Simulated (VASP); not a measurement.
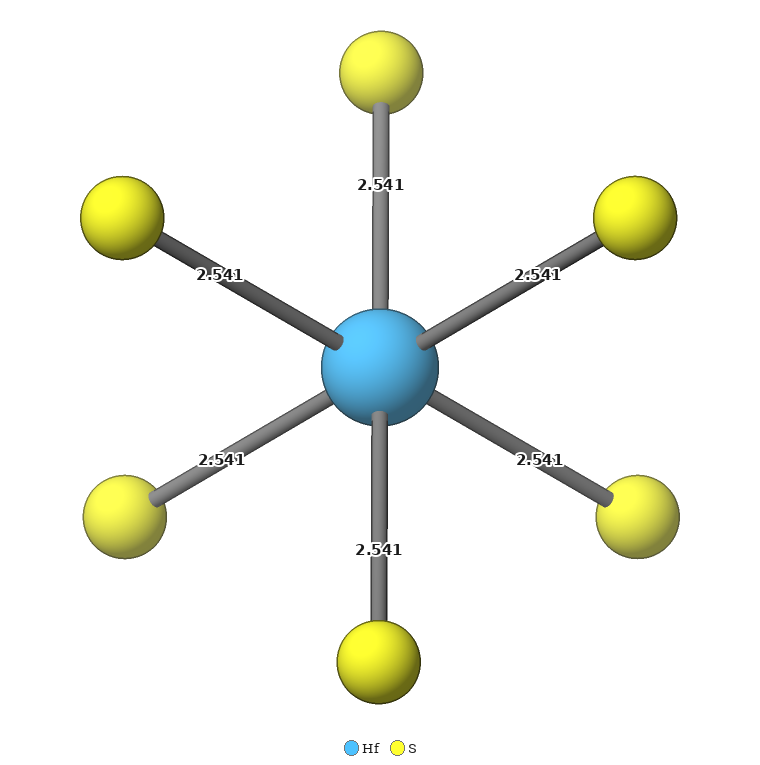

The surroundings of site Hf1 (at 0.000, 0.000, 0.000) in HfS2 in space group P-3m1, with bond lengths in Å.

Origin of the cell: a cell listed in the Materials Project, as set up for an electronic-structure calculation.

```xyz
3
Lattice="3.6397 0.0000 0.0000 -1.8198 3.1520 0.0000 0.0000 0.0000 6.0556" Properties=species:S:1:pos:R:3 pbc="T T T"
Hf    0.0000    0.0000    0.0000
S     0.0000    2.1014    1.4294
S     1.8198    1.0507    4.6262
```

Bond valence s = exp((R0 − d)/b), R0 fitted to published crystal structures with b = 0.37 Å; R0 in Å: Hf4+–S 2.397.

**Calculate the bond-valence sum of Hf1 from the bonds drawn.**

6 × 0.678 = 4.07 v.u., against a formal valence of 4: a close match.

**And over the whole structure?**

```
site              x, y, z  formal valence  bond-valence sum  difference
 Hf1  0.000, 0.000, 0.000              +4              4.08        0.08
  S1  0.333, 0.667, 0.236              −2              2.04        0.04
```

These sums include all anions within 5 Å. The global instability index (root mean square of the differences over all atoms) is 0.06 v.u.: little strain. The cell was not relaxed for this table, and a volume that is off by a few per cent shifts all sums together.

Time and hardware: the PBE single point behind this (3 atoms in its input) took 27 s of wall time on one MPI rank of Intel Xeon Platinum 8559C (Emerald Rapids). Launch command: `mpirun -np 1 vasp_std > vasp.out`. The host was shared with other jobs, which can slow a run.
